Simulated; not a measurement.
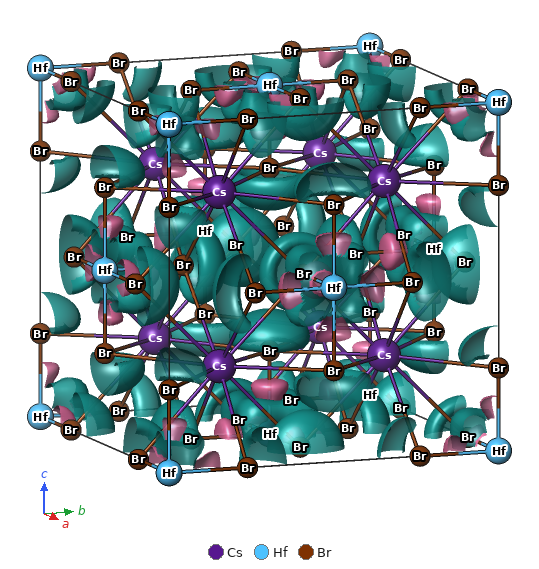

The picture shows: Cs$_{2}$HfBr$_{6}$. Where the extra electron sits when 0.5 electron is added to the 9-atom cell of the calculation (uniform compensating background, atoms fixed); the change of density for each carrier, counted positive where the carrier is: teal surfaces at +0.006 and pink ones at −0.006 1/Å³, in the conventional cell seen slightly off an axis (the regions close to the nuclei are left out). Cores are masked to 1.0 Å (Cs), 1.0 Å (Hf) and 0.8 Å (Br).

Space group Fm-3m. The cell comes from a database of computed structures, not from a measurement.

All numbers below come from DFT PBE, scalar-relativistic, plane waves, PAW.

In a PAW calculation such maps are meaningful between the atoms, not at the nuclei.

> On which atoms does the carrier sit?

Summed over atomic cells sized by the Bader volumes, the added electron divides as Br about 70 %, Hf about 20 % and Cs about 10 %; the most favoured element is Hf, which fills less than 10 % of the volume.
- Over the whole cell, outside the cores, it is densest at the edge of the masked core of Hf.
- Screening moves a further 0.1 e the other way for each carrier.
- These are shares of the net change, screening included; the states that take the carrier can be more concentrated.

Of two timed runs behind this (inputs of 9 atoms), the shorter took 51 s of wall time and the longer 53 s, on 2 threads of Arm Neoverse N1. Launch command: `dft run input.yaml --threads 2 --pin off --max-ram 4096MiB --backend cpu --events-out ev --progress --plain --runs-dir out`. The hosts were shared, and the program was a development build.
